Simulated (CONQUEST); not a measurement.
**Run report: ZnSe, single-point calculation at one volume of an equation of state**

- system: ZnSe (F-43m, 4 atoms in the cell)
- method: Kohn-Sham DFT of a periodic cell, PBE, PseudoDojo NC PBE, no spin polarisation (CONQUEST 1.3)

The structure derives from an entry of the Crystallography Open Database. It belongs to a series of runs on one base structure; here: volume scaled by 0.96.

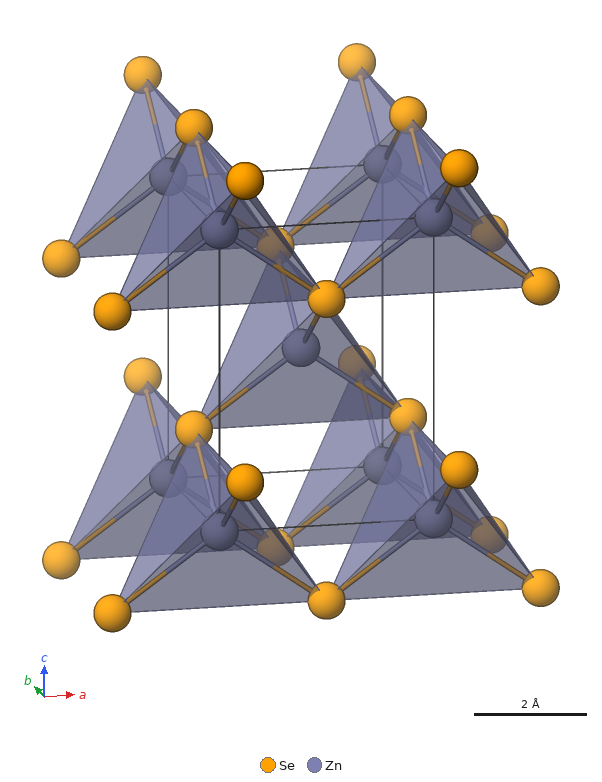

Figure 1. The structure as given in the input (polyhedral view of the cell of the calculation, seen slightly off an axis; polyhedra are completed across the faces of the cell).

Key numbers:

| quantity | value |
| --- | --- |
| outcome | converged |
| space group (tolerance 0.01 Å) | F-43m (216) |
| electrons treated | 72 |
| free energy | −17972.6772 eV |
| Fermi energy | −3.682 eV |
| gap on the k-point mesh | 1.39 eV |
| pressure | 9.39 GPa |
| largest force (length of the vector) | under 0.001 eV/Å |
| hardware | 1 thread of Intel Xeon (Sapphire Rapids), 64 GiB of memory available, shared host |
| wall time | 30 s |
| peak memory | 0.47 GiB |

Notes:

Points of doubt noted for this run: small atomic basis. The cell is under a pressure of 9.4 GPa at this level, so it is not at its equilibrium volume.

Input:
```
IO.Title ZnSe
IO.Coordinates coords.dat
IO.FractionalAtomicCoords T
IO.Iprint 2
IO.Iprint_init 1
General.NumberOfSpecies 2
General.PseudopotentialType hamann
AtomMove.TypeOfRun static
AtomMove.FullStress T
Grid.PointsAlongX 40
Grid.PointsAlongY 40
Grid.PointsAlongZ 60
DM.SolutionMethod diagon
Diag.MPMesh T
Diag.GammaCentred T
Diag.MPMeshX 7
Diag.MPMeshY 7
Diag.MPMeshZ 5
Diag.kT 0.00183747
minE.SCTolerance 1e-6
SC.MaxIters 100
IO.AtomChargeOutput T
%block ChemicalSpeciesLabel
1 78.960 Se
2 65.390 Zn
%endblock
```

Launched with:
```bash
Conquest
```

Log:
```
Simulation cell dimensions:     7.4709 a0 x     7.4709 a0 x    10.5655 a0

      Atomic coordinates (a0)
         Atom         X         Y         Z  Species
            1    0.0000    3.7355    2.6414        1
            2    3.7355    0.0000    7.9241        1
            3    0.0000    0.0000    0.0000        2
            4    3.7355    3.7355    5.2827        2

         Monkhorst-Pack mesh:   7 x   7 x   5 gamma-centred
        This calculation includes non-local pseudopotentials,
         with a maximum core radius of      6.36632333

    Job title: ZnSe
    Job to be run: static calculation

    Ground state search:
      Support functions represented with PAO basis
      1:1 PAO to SF mapping
      Non-spin-polarised electrons
      Solving for the K matrix using diagonalisation
      Using Fermi-Dirac smearing

    Integration grid size:     40 x   40 x   60

    Integration grid spacing:  0.187 a0 x 0.187 a0 x 0.176 a0

    Number of species:  2
    --------------------------------------------------------
    |   #  mass (au)  Charge (e)  SF Rad (a0)  NSF  Label  |
    --------------------------------------------------------
    |   1     78.960      16.000        6.724   13  Se     |
    |   2     65.390      20.000        6.537   16  Zn     |
    --------------------------------------------------------
          SCF tolerance:                 0.00000100
          SCF iterations:               100

    The functional used will be GGA PBE96

           radial cut-off to be used is taken to be max PAO cut-off radius for this species:    6.366323

           greatest ang. mom. for making density from PAOs:  2

           radial cut-off to be used is taken to be max PAO cut-off radius for this species:    6.252882

           greatest ang. mom. for making density from PAOs:  2
    Minimum blocs/proc is     1500. Maximum blocs/proc is     1500
    set_atom_dens: In set_atomic_density, electrons :      72.000000000000
 matrix_size & matrix_size_padH =           58          58

    Screened ion int: energy:    -545.042622781961 Ha

    new_SC_potl: Starting.  Tolerance:  0.10000E-05

    PulayMixSC: Starting Pulay mixing, A_up =  0.500 A_dn =  0.500
    PulayMixSC: Spin non-polarised calculation.
          Harris-Foulkes Energy            :      -660.534190072191336 Ha
          (TS=0 as O(N) or entropic contribution is negligible)
          DFT Total Energy                 :      -660.437748921290677 Ha
          Total number of electrons        :        71.999999999998892
    PulayMixSC: Pulay iteration     1 residual:              0.15712E-02
          Harris-Foulkes Energy            :      -660.484840438528977 Ha
          (TS=0 as O(N) or entropic contribution is negligible)
          DFT Total Energy                 :      -660.483624781409731 Ha
          Total number of electrons        :        72.000022545249919
    PulayMixSC: Pulay iteration     2 residual:              0.58055E-03
          Harris-Foulkes Energy            :      -660.483974391538595 Ha
          (TS=0 as O(N) or entropic contribution is negligible)
          DFT Total Energy                 :      -660.483684860281755 Ha
          Total number of electrons        :        72.000034701833798
    PulayMixSC: Pulay iteration     3 residual:              0.28932E-03
          Harris-Foulkes Energy            :      -660.483704110375243 Ha
          (TS=0 as O(N) or entropic contribution is negligible)
          DFT Total Energy                 :      -660.483704291544313 Ha
          Total number of electrons        :        72.000047221549863
    PulayMixSC: Pulay iteration     4 residual:              0.56143E-05
          Harris-Foulkes Energy            :      -660.483704301255784 Ha
          (TS=0 as O(N) or entropic contribution is negligible)
          DFT Total Energy                 :      -660.483704300436216 Ha
          Total number of electrons        :        72.000047625007539
    PulayMixSC: Pulay iteration     5 residual:              0.17566E-05
          Harris-Foulkes Energy            :      -660.483704302003048 Ha
          (TS=0 as O(N) or entropic contribution is negligible)
          DFT Total Energy                 :      -660.483704301964053 Ha
          Total number of electrons        :        72.000047742709555
    PulayMixSC: Pulay iteration     6 residual:              0.50261E-07
    PulayMixSC: Reached SCF tolerance of  0.50261E-07 after      6 iterations
      | Number of electrons      =        72.000048
      |* band energy as 2Tr[K.H] =      -108.902123942299852 Ha
      |  screened ion-ion energy =      -545.042622781961200 Ha
      |  Ha correction           =         2.125782760753691 Ha
      |  XC correction           =        -8.664740430328866 Ha
      |* Harris-Foulkes energy   =      -660.483704302003048 Ha
      |* DFT total energy        =      -660.483704301964053 Ha
      |  estimated accuracy      =        -0.000000000038995 Ha

    force: Forces on atoms (Ha/a0)
    force:  Atom   X              Y              Z
    force:     1   0.0000000000  -0.0000000000  -0.0000000000
    force:     2  -0.0000000000  -0.0000000000  -0.0000000000
    force:     3   0.0000000000   0.0000000000   0.0000000000
    force:     4  -0.0000000000  -0.0000000000  -0.0000000000

    force: Maximum force :        0.00000000(Ha/a0) on atom         3 in z direction
    force: Force Residual:        0.00000000 Ha/a0
    force: Total stress:         -9.46108435     0.00000000     0.00000000 GPa
                             0.00000000    -9.46108435     0.00000000
                             0.00000000     0.00000000    -9.25531728
    force: Average pressure:      9.39249533 GPa

    force: Finished force
    get_E_and_F: Change in energy during last step of electronic optimisation: -0.74726E-09

    BIBLIOGRAPHY: Please consider citing the following references in the conquest.bib file

    CONQUEST:         Bowler2002pt, Miyazaki2004, Nakata2020
    Basis:            Bowler2019
    DM:               Bowler:2006xr
    Pseudopotentials: Hamann2013, Bowler2019
    XC functional:    Perdew1996
```

File coords.dat:
```
    7.4709094363     0.0000000000     0.0000000000
    0.0000000000     7.4709094363     0.0000000000
    0.0000000000     0.0000000000    10.5654614481
4
  0.0000000000   0.5000000000   0.2500000000 1 T T T
  0.5000000000   0.0000000000   0.7500000000 1 T T T
  0.0000000000   0.0000000000   0.0000000000 2 T T T
  0.5000000000   0.5000000000   0.5000000000 2 T T T
```
